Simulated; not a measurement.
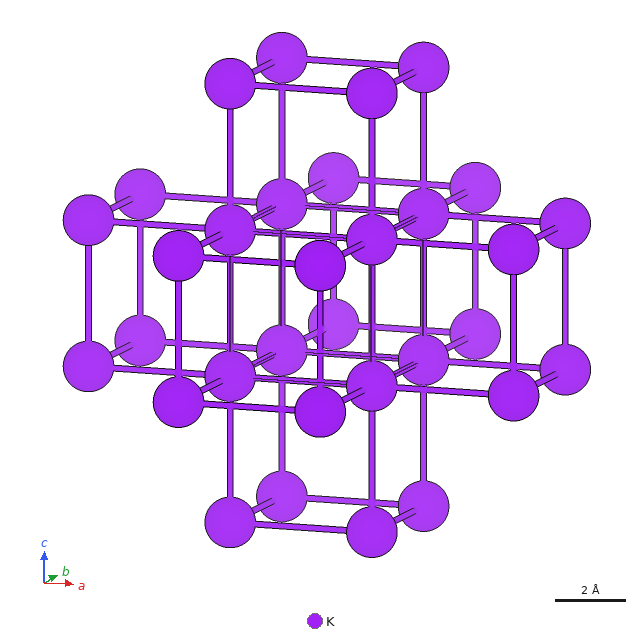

The image is a ball-and-stick drawing of a crystal, viewed slightly off an axis. One unit cell is framed, with atoms on its boundary repeated. Atoms just outside the outline that bond to atoms inside are added.

Cell parameters: a = 4.38 Å, b = 4.31 Å, c = 4.31 Å, α = 90.00°, β = 90.00°, γ = 90.00°.

The composition is K.

### What does the coordination shell of K look like?

Each K has six K in an octahedral arrangement at about 4.3 to 4.4 Å.

### What is the topology of the bonding, in broad terms?

The bonds build a three-dimensional framework.

### What structure would it have without the distortion?

Strictly the space group is P4/mmm (No. 123, within 0.01 Å). It is a distorted form of a primitive cubic structure, space group Pm-3m (No. 221) within 0.25 Å: simple cubic (α-Po type).

Provenance: a structure listed in the Materials Project. The cell was then strained or its atoms displaced on purpose. The program was used for an electronic-structure calculation on it.

Cost: the PBE single point behind this took 12 s of wall time on one thread (processor not recorded). The program was a development build.
